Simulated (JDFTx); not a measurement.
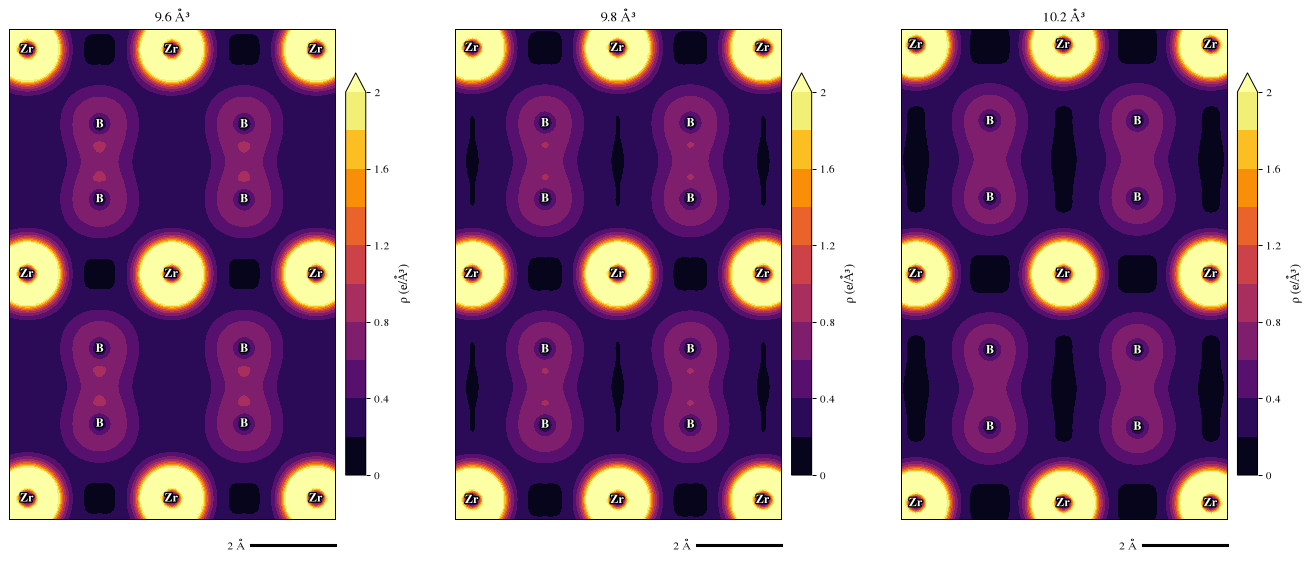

ZrB₂. The valence pseudo-density of cells scaled evenly to different volumes (given per atom above each panel), on the (110) plane of each (indices in the axes of the cell below), at one length scale and on one colour scale.

All numbers below come from Kohn-Sham DFT of a periodic cell, PBE, PseudoDojo-SR-PBE-0.5-standard (JDFTx 1.7.0 (patched build)).

The density is the valence pseudo-density of a pseudopotential calculation; it isn't the true density close to the nuclei.

The largest cell:

```cif
data_structure
_symmetry_space_group_name_H-M 'P 1'
_symmetry_Int_Tables_number 1
_cell_length_a 3.1910
_cell_length_b 3.1910
_cell_length_c 3.5564
_cell_angle_alpha 90.000
_cell_angle_beta 90.000
_cell_angle_gamma 120.000
_cell_volume 31.36
loop_
_atom_site_label
_atom_site_type_symbol
_atom_site_fract_x
_atom_site_fract_y
_atom_site_fract_z
_atom_site_occupancy
Zr1 Zr 0.00000 0.00000 0.00000 1
B1 B 0.66667 0.33333 0.50000 1
B2 B 0.33333 0.66667 0.50000 1
```

| volume (Å³/atom) | B–B contact in the plane (Å) | ρ at its midpoint (e/Å³) | pressure (GPa) | 
| --- | --- | --- | --- |
| 9.63 | 1.793 | 0.773 | 17.7 | 
| 9.84 | 1.806 | 0.757 | 11.5 | 
| 10.04 | 1.818 | ? | ? | 
| 10.25 | 1.830 | 0.727 | 0.8 | 
| 10.45 | 1.842 | 0.712 | −3.8 | 

Estimate the missing row, and compare with the calculation.

Answer. Over the known rows ln ρ falls by 1.68 per Å of B–B distance (a least-squares line), which gives 0.742 e/Å³ at 1.818 Å; the calculation gives 0.741 e/Å³. For the pressure, a straight line in volume between the neighbouring rows gives 6.3 GPa; the calculation gives 5.9, lower because pressure rises ever faster on compression.

Wall-clock times with 3 atoms in the input: PBE equation of state (4 runs), 1.8 min each; PBE single point, 1.9 min. They ran on one thread of Arm Neoverse V1. Launch command: `jdftx -c 1 -i ZrB2.in -o ZrB2.out`. The times give a sense of scale, and aren't a controlled comparison. The hosts were shared, so the times are rough.
